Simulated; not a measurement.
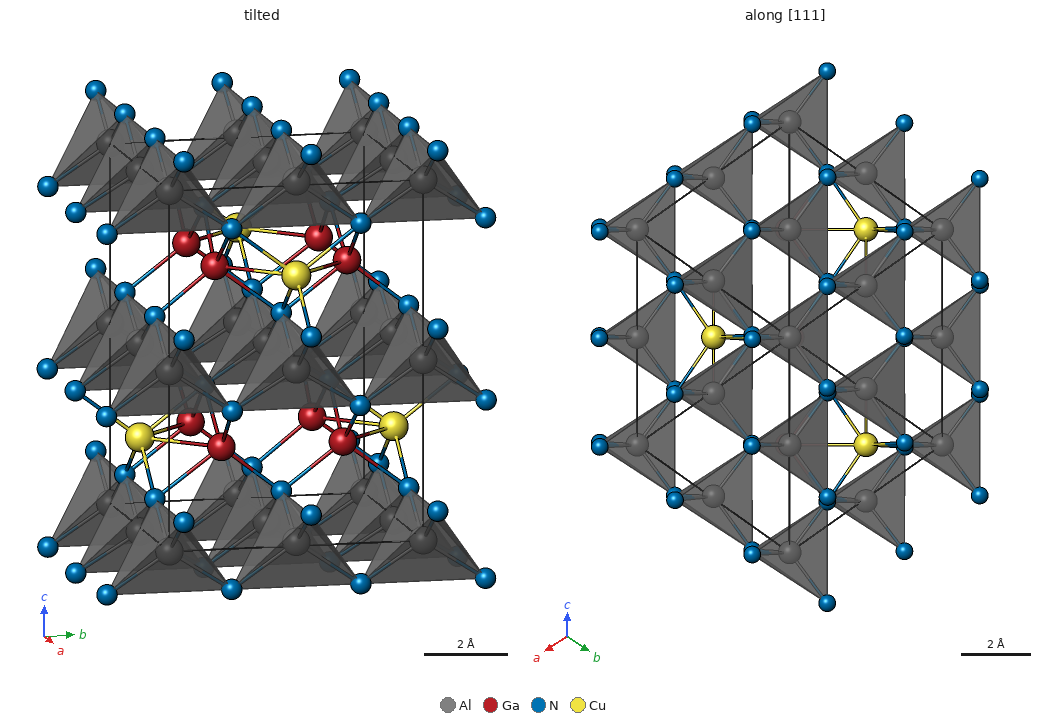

Drawn in the polyhedral manner and seen slightly off an axis and along [111]. Lines trace the edges of the conventional unit cell. A few atoms beyond the faces are included.

What can be read from this drawing?

The formula is Al4Ga4CuN8. It belongs to space group I-4m2 (No. 119) and has a body-centred tetragonal lattice. One cell contains 8 Al, 8 Ga, 2 Cu, 16 N, 34 atoms in all.

Starting structure: a structure listed in the Materials Project, repeated into a supercell with a point defect put in. Later steps of the study changed the cell or its atoms. A calculation with the program used it as input.

Cost: a run of the PBE path search behind this (17 atoms in its input) took 5.8 min of wall time on 4 threads of Arm Neoverse V2, with a peak memory of 1.5 GiB. The host was shared, and the program was a development build.
